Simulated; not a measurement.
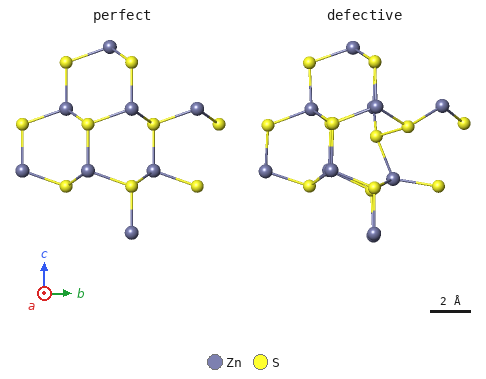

Left: perfect ZnS. Right: the same region with one point defect, after relaxing the atoms in a supercell of 32 sites. The picture is a ball-and-stick view of the atoms within 5.4 Å of one point, in a slice 5.0 Å thick across the line of sight, seen along the a axis.

Method: DFT PBE, scalar-relativistic, plane waves, PAW. Set-up: plane-wave cutoff 420 eV; k-point mesh 2 × 2 × 2; occupations gaussian; smearing width 0.01 eV; no spin polarisation. The cell is small and the k-mesh coarse, so the numbers are rough. The axes drawn are those of the host's conventional cell.

> Which defect is it?

An extra sulfur atom is put between the host's atoms (an interstitial).

The charge state of the cell is 0.

> How does the lattice respond?

The S atom starts at a place that has, in the undisturbed host, about 4 S at 2.47 to 2.93 Å, 4 Zn at 2.49 to 2.89 Å around it and ends with 1 S at 2.07 Å, 2 Zn at 2.27 to 2.33 Å. Of the host's atoms, a sulfur atom moves furthest from its site, by 1.16 Å. The S atom itself moves about 1.27 Å from where it was put, the exact value depending on how a shift of the host is counted.

Wall time of the runs, where recorded: PBE single point (32 atoms), 5.6 s; PBE relaxation (33 atoms), 3.9 min. They ran on 4 threads of Intel Xeon 6975P-C (Granite Rapids). Each time covers all that its run computed. The machines were shared with other jobs. The program was a development build.
